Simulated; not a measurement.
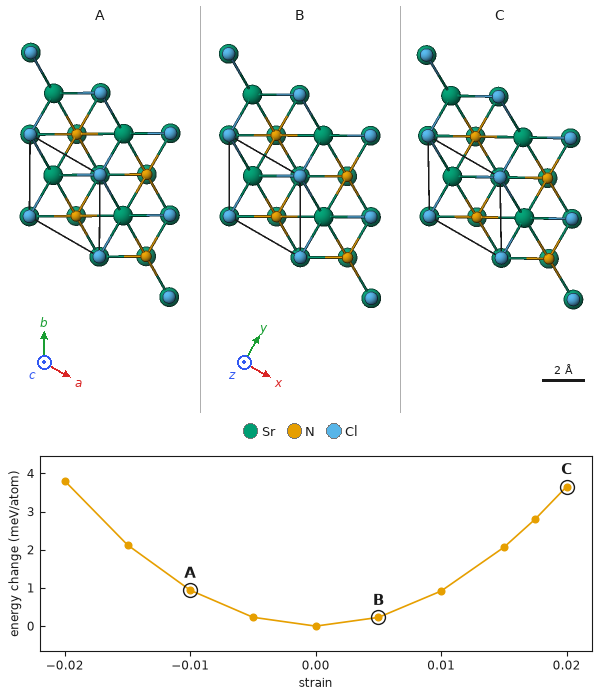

Energy scan for a crystal of Sr₂NCl (R-3m), in which the cell is strained along x and oppositely along y, with the atoms kept at their fractional coordinates. x, y and z are the Cartesian axes of the input. The lettered frames are marked on the plot. Style: ball-and-stick. Shown: the conventional cell (3 times the calculation's cell), repeated 2 × 2 × 1 with one cell outlined, along the c axis. Lengths and directions refer to the drawn axes.

Computed with DFT LDA, scalar-relativistic, plane waves, PAW. (plane-wave cutoff 420 eV; k-point mesh 12 × 12 × 12; occupations gaussian; smearing width 0.05 eV; no spin polarisation). Energies (free energies at the smearing named) are counted from the cell as listed in its source, which wasn't relaxed.

### Read off the main features of the energy profile.

The lowest computed point lies at the strain 0.00 (0.00 meV/atom). The end points stand at 3.80 meV/atom (−0.02) and 3.66 meV/atom (0.02). The unrelaxed reference is under a pressure of −3.4 GPa. The distortion takes the space group from R-3m to C2/m. At the strain −0.02 the cell of the drawing goes a 3.889 → 3.811 Å, b 3.889 → 3.928 Å, γ 120.0° → 119.0°.

Cost: 10 of the runs behind this (LDA single point; inputs of 4 atoms) took 20 to 70 s of wall time each (median 50 s), on one thread of Arm Neoverse V1. Launch command: `dft run input.yaml --threads 1 --pin off --max-ram 2560MiB --backend cpu --events-out ev --progress --plain --runs-dir out`. The hosts were shared, so the times are rough. The program was a development build.
